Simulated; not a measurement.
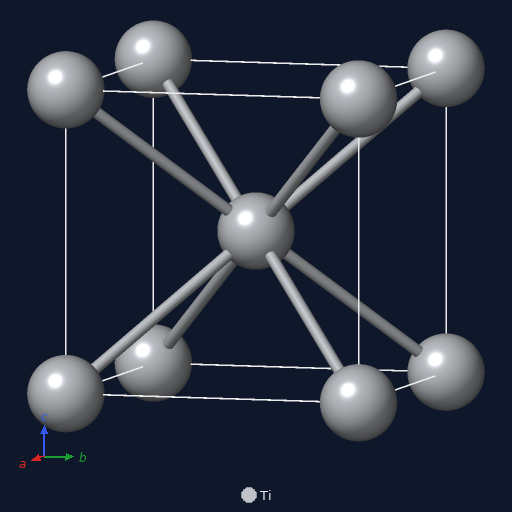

System: Ti, space group Im-3m (No. 229). The picture shows the conventional cell.

Structure:
```xyz
1
Lattice="-1.6410 1.6410 1.6410 1.6410 -1.6410 1.6410 1.6410 1.6410 -1.6410" Properties=species:S:1:pos:R:3 pbc="T T T"
Ti    0.0000    0.0000    0.0000
```

Calculation: periodic Kohn-Sham DFT of a crystal at fixed atoms, scaled to the stated factor times the given cell, energy less spherical unpolarised free atoms. Level: PBEsol.

method all-electron LAPW; relativity scalar; k mesh 17×17×17; occupations Fermi–Dirac; smearing width 0.08 eV; basis error target 1 (meV/atom); nucleus Gaussian.

V(given) is 17.68 Å³/atom.

Predict the energy less free atoms against V/V(given). The V/V(given) takes the values 0.94, 0.96, 0.98, 0.99, 1.00, 1.01, 1.02, 1.04, 1.06.

The energy less free atoms rises from −7.1362 eV/atom at V/V(given) 0.94 to −7.0533 eV/atom at 1.06.

| V/V(given) | energy less free atoms (eV/atom) |
| --- | --- |
| 0.94 | −7.1362 |
| 0.96 | −7.1330 |
| 0.98 | −7.1250 |
| 0.99 | −7.1193 |
| 1.00 | −7.1127 |
| 1.01 | −7.1050 |
| 1.02 | −7.0964 |
| 1.04 | −7.0765 |
| 1.06 | −7.0533 |

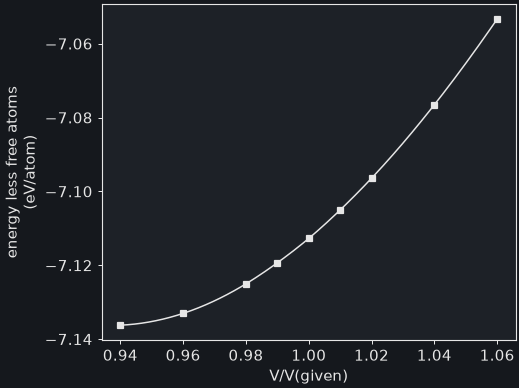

Keep in mind: the volumes run don't bracket the minimum of the energy, so any equilibrium value is extrapolated.

Time and hardware: 9 timed runs behind this needed 7.6 to 10 s of wall time each (median 7.7 s), on one thread of Arm Neoverse V2. Launch command: `dft run input.yaml --threads 1 --pin off --max-ram 3072MiB --backend cpu --events-out ev --progress --plain --runs-dir out`. The hosts were shared, and the program was a development build.
